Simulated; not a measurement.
# Fermi surface of a single layer of TiTeSe (space group of the slab cell P3m1)

```yaml
crystal:
  lattice:
    - [3.68513, 0.00000, 0.00000]
    - [-1.84256, 3.19141, 0.00000]
    - [0.00000, 0.00000, 16.19828]
  atoms:
    - { symbol: Ti, position: [0.00000, 0.00000, 0.48692] }
    - { symbol: Te, position: [0.66667, 0.33333, 0.59872] }
    - { symbol: Se, position: [0.33333, 0.66667, 0.40128] }
```

The calculation used DFT PBE, scalar-relativistic, plane waves, PAW; levels and slopes on a dense k mesh at the converged density. No spin polarisation. Mesh 54×54×1, interpolated with the band slopes. Unrelaxed database geometry. The cell comes from a database of computed structures, not from a measurement.

Part 1: The sheets

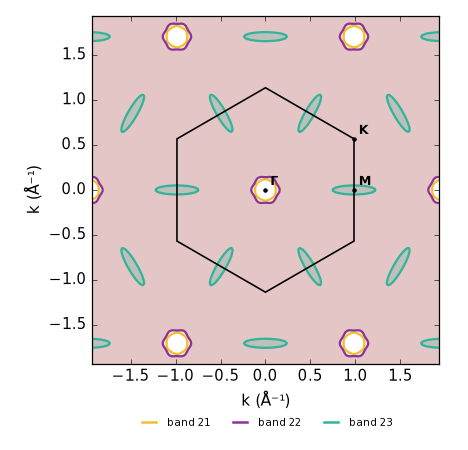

Computed Fermi surface of this layer. Contours mark where each band crosses the level; filled states are shaded.

What does each sheet look like, and where are the electron and hole pockets?

Answer. Three bands cross the Fermi level.

Band 21: one hole pocket centred at Γ (1.3 % of the zone).
Band 22: one hole closed contour centred at Γ (2.1 % of the zone).
Band 23: three electron pockets centred at M (each 1.1 % of the zone).

Part 2: Shifting the Fermi level

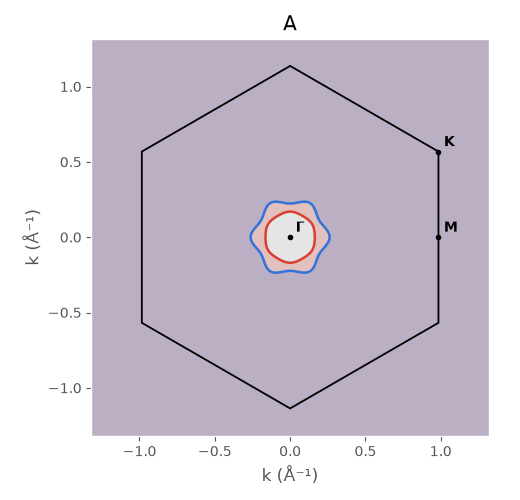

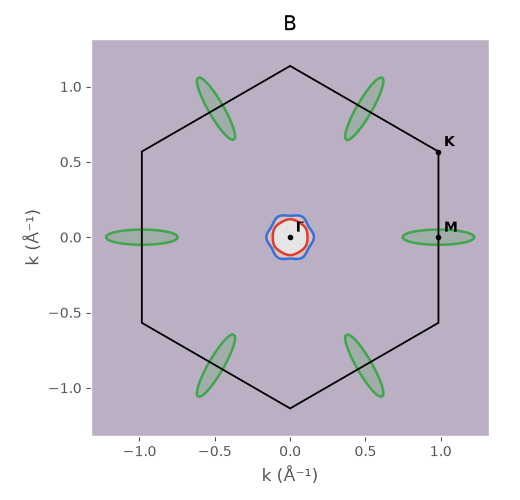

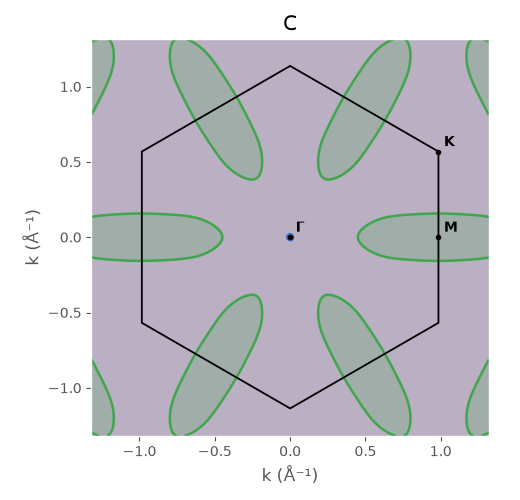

Constant-energy contours of this layer at the Fermi level, 0.25 eV below it and 0.25 eV above it, in shuffled order (rigid bands, one colour a band; states under the level are shaded).

Order the panels by energy.

Answer. A lies 0.25 eV below, B is the Fermi surface and C lies 0.25 eV above: electron regions grow and hole regions shrink with energy.

What does the calculation give for the electrons per cell that each shift takes, and for the density of states?

Answer. Lowering the level removes 0.16 electrons per primitive cell and raising it adds 0.49. The density of states goes from 0.44 through 1.7 to 2.4 states/eV.

Part 3: Cuts and bands

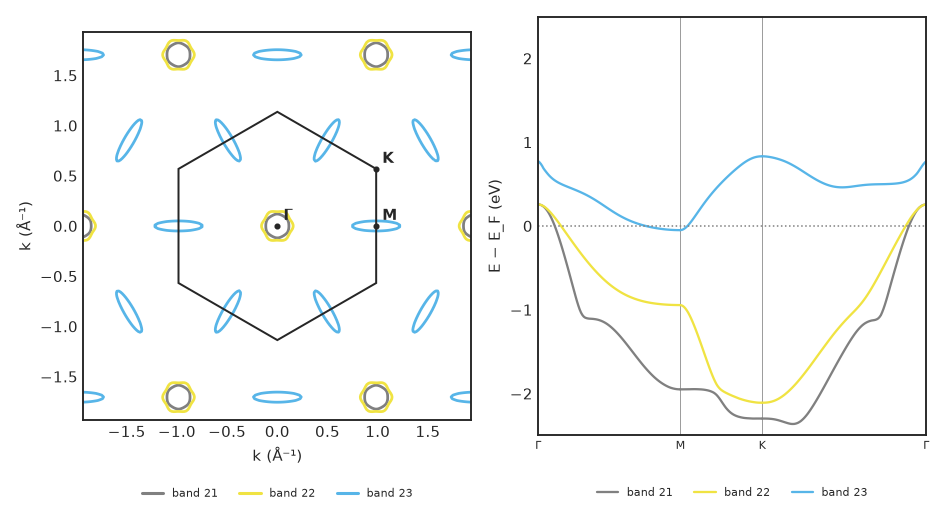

This layer: cut through the Fermi surface in the plane of the sheet, and the bands that cross the Fermi level.

For each band, read its level at the labelled points (eV from the Fermi level).

Answer.
```csv
band,Γ,K,M
band 21,+0.26,−2.30,−1.95
band 22,+0.26,−2.11,−0.94
band 23,+0.77,+0.83,−0.05
```

Negative values are filled states.

Spin-orbit coupling is left out; with Te and Se it can split, shift or remove sheets. A magnetic state wasn't tried and may lie lower. Necks and pockets thinner than about two mesh steps aren't resolved, so separate pockets may in truth be joined.

Time for the whole run: 2.7 min on 1 thread of Arm Neoverse V1, with other jobs on the host, peak memory 0.91 GiB.
